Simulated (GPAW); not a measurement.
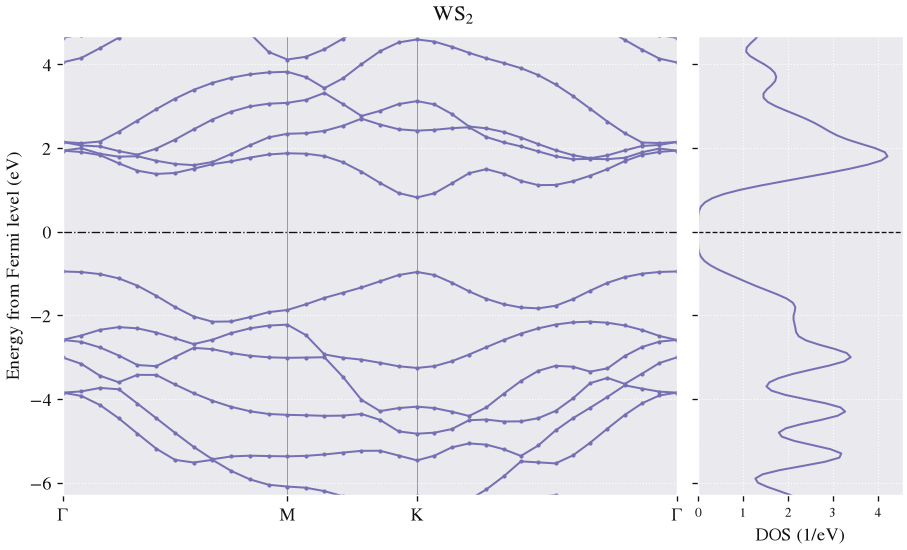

Band structure and density of states. Energies are counted from the Fermi level. The DOS curve is built from the levels of the k mesh with Gaussians 0.55 eV wide, which also blur the band edges; ripples of that width can come from the mesh.

System: a single 1H layer of WS$_{2}$, 3 atoms in the cell.

Method: PBEsol, PAW data sets generated in the run's folder for this functional, no spin polarisation, no spin-orbit coupling, 10×10×2 k mesh, 600 eV cutoff (GPAW).

> Read off the fundamental gap and say whether it is direct.

The bands leave a gap. The gap along this path is 1.77 eV, from the valence-band top at Γ to the conduction-band bottom at K; the smallest direct gap, at K, is only slightly larger at 1.78 eV. At K the top valence band lies only 0.01 eV lower.

> How many bands meet at the valence-band top?

The top valence level at Γ is a single band, not degenerate (spin aside).

Spin-orbit coupling is left out, which matters for W. The measured monolayer has a direct gap at K; the cell width and spin-orbit coupling decide how near Γ comes to the top. LDA, GGA and most meta-GGA functionals understate gaps.

Run time: the PBEsol band structure behind this (3 atoms in its input) took 7 min of wall time on one thread of Intel Xeon at 2.5 GHz (Skylake/Cascade Lake). The host was shared with other jobs, which can slow a run.
